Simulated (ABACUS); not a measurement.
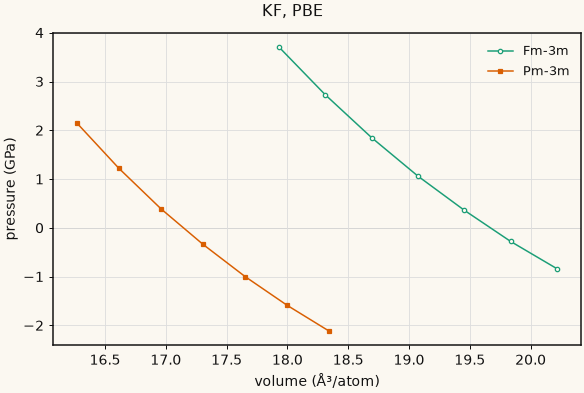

Computed with ABACUS 3.10.1: DFT in plane waves or numerical atomic orbitals with pseudopotentials, no spin polarisation; energies at scaled volumes of the given cell, shape and fractions fixed, counted from the fit's minimum, third-order Birch-Murnaghan fit. Level: PBE.

```json
{"setting": "occupations", "value": "Fermi–Dirac"}
{"setting": "smearing width", "value": "0.05 eV"}
{"setting": "potentials", "value": "PseudoDojo NC SR 0.4.1 PBE standard"}
{"setting": "wave cutoff", "value": "1361 eV"}
{"setting": "density cutoff", "value": "5442 eV"}
```

Pressure against volume, with one curve for each structure, for KF.

Settings that differ: Fm-3m: k mesh 9×9×9; Pm-3m: k mesh 8×8×8.

The fitted equilibrium volumes, smallest first, are Pm-3m 17.143, Fm-3m 19.665 Å³/atom. The fitted bulk moduli, smallest first, are Fm-3m 32.4, Pm-3m 36.4 GPa. For Fm-3m, the pressure falls from 3.71 GPa at volume 17.93 Å³/atom to −0.84 GPa at 20.22 Å³/atom, and changes sign near 19.67 Å³/atom. For Pm-3m, the pressure falls from 2.15 GPa at volume 16.27 Å³/atom to −2.12 GPa at 18.34 Å³/atom, and changes sign near 17.15 Å³/atom.

Note: home made orbitals.

Cost: 16 timed runs behind this (PBE equation of state; inputs of 2 atoms) took 5 to 38 s of wall time each (median 5.4 s), on 4 MPI ranks of AMD EPYC 7B13 (Zen 3) or Intel Xeon Platinum 8581C (Emerald Rapids). Launch command: `OMP_NUM_THREADS=1 mpirun -np 4 abacus > log`. The hosts were shared with other jobs.
